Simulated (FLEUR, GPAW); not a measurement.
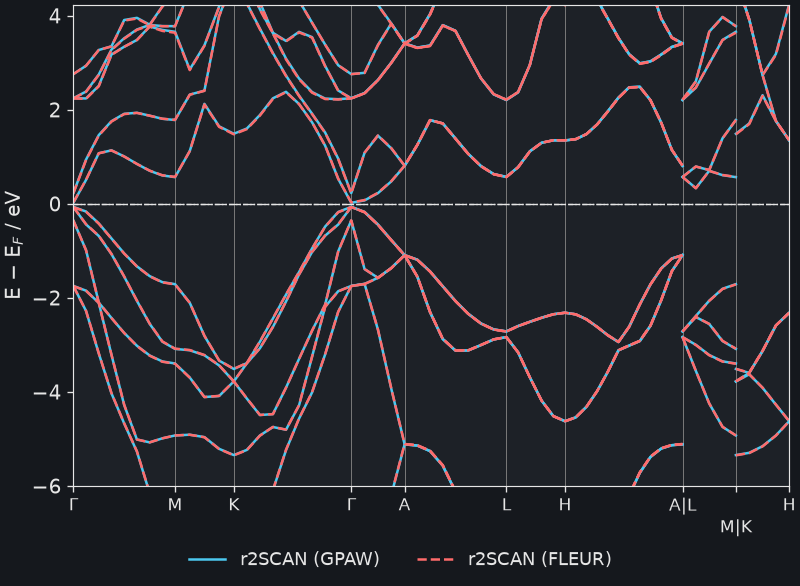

Band structures of hexagonal-diamond (lonsdaleite-type) Ge, space group P6_3/mmc (No. 194), 4 atoms in the cell (a = 3.998 Å, c = 6.599 Å (hexagonal axes)), by two programs with one functional on the same cell. Each is counted from its own Fermi level.

Question: How do the runs compare?

Answer: r2SCAN (GPAW) gives a gap of 0.09 eV along the path and r2SCAN (FLEUR) gives a gap of 0.10 eV along the path. Over the top 3 filled bands the two differ by under 0.01 eV on average.

Settings. r2SCAN (GPAW): GPAW PAW data sets (gpaw-data 1.2.1), no spin polarisation, no spin-orbit coupling, 6×6×4 k mesh, 600 eV cutoff, Fermi-Dirac smearing of 0.05 eV (GPAW 26.7.0). r2SCAN (FLEUR): all-electron, no spin polarisation, no spin-orbit coupling, 8×8×4 k mesh, Fermi-Dirac smearing of 0.05 eV (FLEUR MaX-R8.1 (later development tree)).

Bands are joined in order of energy. Spin-orbit coupling is left out, which matters for Ge. LDA, GGA and most meta-GGA functionals understate gaps. This isn't the form of Ge at room conditions, which is diamond. r2SCAN (FLEUR): the meta-GGA is that of a development version, with a GGA for the radial functions and cores and without core tails. r2SCAN (GPAW): the PAW data sets were made with another functional.

Wall times with 4 atoms in the input: r2SCAN band structure in GPAW, 1.9 min on one thread of Intel Xeon 6975P-C (Granite Rapids). Time covers all that its run computed. The hosts were shared with other jobs, which can slow a run.
